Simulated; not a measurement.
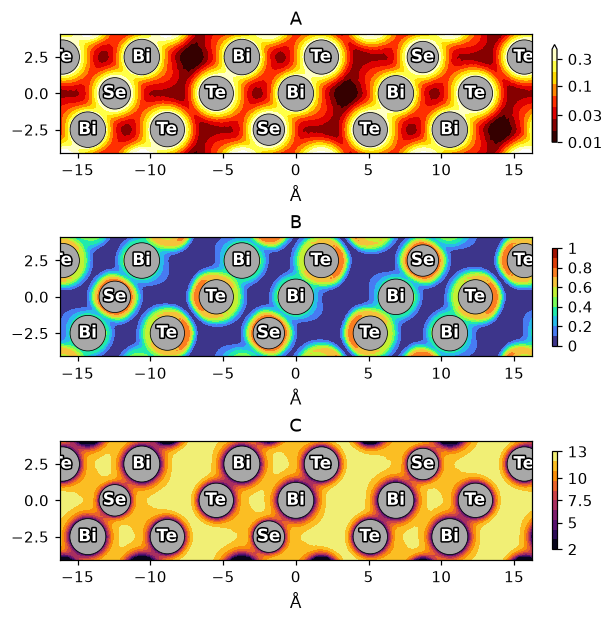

Bi2Te2Se: 3 fields on the (110) plane of the conventional cell, with unlabelled colour scales. Grey discs cover the atomic cores.

Space group R-3m; a cell that goes back to a database of computed crystals (as listed there, or changed since), not necessarily the ambient phase; computed pressure about −3 GPa in this cell.

Method: Kohn-Sham DFT of a periodic cell, LDA, built-in PAW.

### Match the panels to the quantities (electron localisation function, electrostatic potential energy of an electron and valence pseudo-density).

Panel A: valence pseudo-density. Panel B: electron localisation function. Panel C: electrostatic potential energy of an electron (low next to the atoms, rising into the space between them). From the grid: Bi–Te (3.05 Å): the density is about 0.29 e/Å³ at the midpoint; the ELF peaks at about 0.65 in the valence shell of Te, 1.3 Å from its nucleus, and drops to about 0.35 between the two atoms. Bi–Se (3.11 Å): the density is about 0.21 e/Å³ at the midpoint; the ELF is about 0.30 at the midpoint.

Run time: a run of the LDA band structure behind this (5 atoms in its input) took 39 s (wall time) on 2 threads of Arm Neoverse V1, with a peak memory of 0.89 GiB. The host was shared, so the time is rough. The program was a development build.
